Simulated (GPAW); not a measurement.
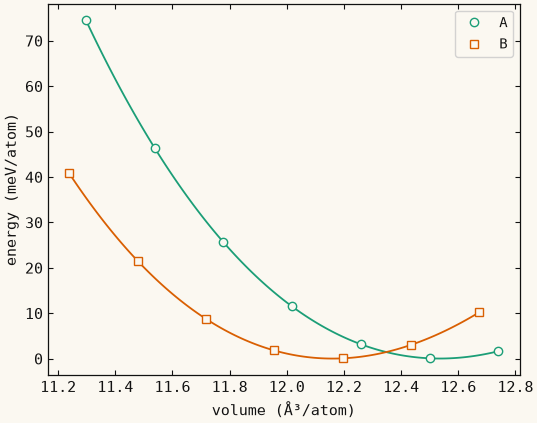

The figure compares two calculations of the energy against volume, each curve from its own zero. The first is for GaNi, space group Pm-3m (No. 221).

The cell holds 2 atoms.

Calculation (GPAW 26.7.0): PAW DFT in plane waves, on a grid or in atomic orbitals, collinear spins; energies at scaled volumes of the given cell, shape and fractions fixed, counted from the fit's minimum, third-order Birch-Murnaghan fit. Level: PBE, collinear spin.

k mesh 9×9×9; occupations Fermi–Dirac; smearing width 0.05 eV; potentials GPAW PAW data sets (gpaw data 1.2.1); wave cutoff 600 eV; program settings basis pw.

In the second, Ga is replaced by Al on all its sites, which gives AlNi in the same structure.

### Which of A and B is the second calculation, and what did the change do?

B. The equilibrium volume falls from 12.54 to 12.16 Å³/atom (−3.0 %) and the bulk modulus hardly changes (159 and 162 GPa).

V0 and the bulk modulus come from third-order Birch–Murnaghan fits.

Of two timed runs behind this (PBE equation of state; inputs of 2 atoms), the shorter took 2.5 min of wall time and the longer 2.6 min, on one thread of Arm Neoverse V2. The hosts were shared, so the times are rough.
